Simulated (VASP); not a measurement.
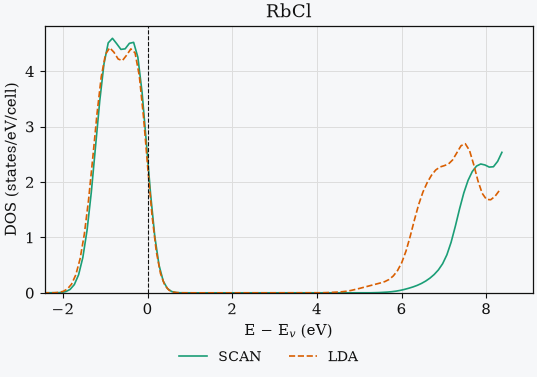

Total densities of states of CsCl-type RbCl, space group Pm-3m (No. 221), 2 atoms in the cell (cubic a = 3.936 Å), by two methods on the same cell. The DOS curves are built from the levels of the k mesh with Gaussians 0.55 eV wide, which also blur the band edges; ripples of that width can come from the mesh. Each is counted from its own valence-band top.

What changes from one method to the other?

Answer. SCAN gives a gap of 5.72 eV and LDA gives a gap of 4.54 eV.

Settings. SCAN: VASP PAW PBE potentials, release 64 (Rb_sv, Cl), no spin polarisation, no spin-orbit coupling, 7×7×7 k mesh, 520 eV cutoff, Fermi-Dirac smearing of 0.05 eV (VASP 6.6.1). LDA: VASP PAW LDA potentials, release 64 (Rb_sv, Cl), no spin polarisation, no spin-orbit coupling, 7×7×7 k mesh, 520 eV cutoff, Fermi-Dirac smearing of 0.05 eV (VASP 6.6.1).

Gaps are the smallest over all k points computed. LDA, GGA and most meta-GGA functionals understate gaps. The usual form of RbCl is rocksalt. SCAN: the PAW data sets were made with another functional.

Wall time of the runs with 2 atoms in the input: LDA band structure, 37 s; SCAN band structure, 2.1 min. They ran on one MPI rank of Intel Xeon 6975P-C (Granite Rapids). Launch command: `mpirun -np 1 vasp_std > vasp.out`. Each time covers all that its run computed. The hosts were shared with other jobs, which can slow a run.
